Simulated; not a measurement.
Ta2O5, space group I4/mmm (No. 139), a = 5.215 Å, b = 5.215 Å, c = 9.090 Å, α = 90.00°, β = 90.00°, γ = 90.00°

| site | Wyckoff | x | y | z |
| --- | --- | --- | --- | --- |
| Ta | 4e | 0.0000 | 0.0000 | 0.2020 |
| O1 | 2a | 0.0000 | 0.0000 | 0.0000 |
| O2 | 8f | 0.7500 | 0.2500 | 0.2500 |

Origin: coordinates from a relaxation at fixed volume with DFT r2SCAN, scalar-relativistic, plane waves, PAW.

Question: Describe the coordination of Ta.

Answer: TaO5: an essentially ideal square pyramid (coordination number 5, S = 0.04; next best trigonal bipyramid, S = 5.5). Bonds: 1 × Ta–O 1.84 Å and 4 × Ta–O 1.89 Å. The next neighbour, not counted, lies at 3.67 Å.

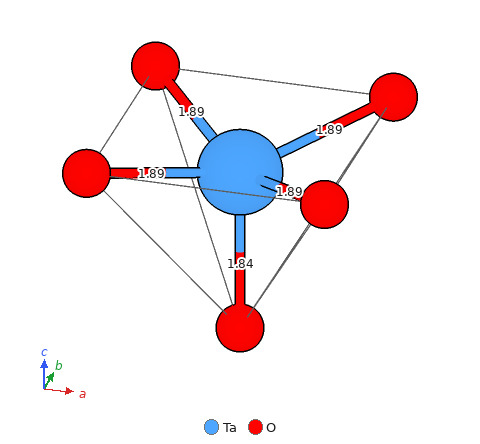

The polyhedron about Ta. The shape measure S (0 to 100) is the computed least-squares distance from an ideal polyhedron; S = 0 means ideal.

Timing: the r2SCAN fixed-volume relaxation behind this (7 atoms in its input) took 27 s of wall time on 2 threads of AMD EPYC 9R45 (Zen 5). The host was shared, and the program was a development build.
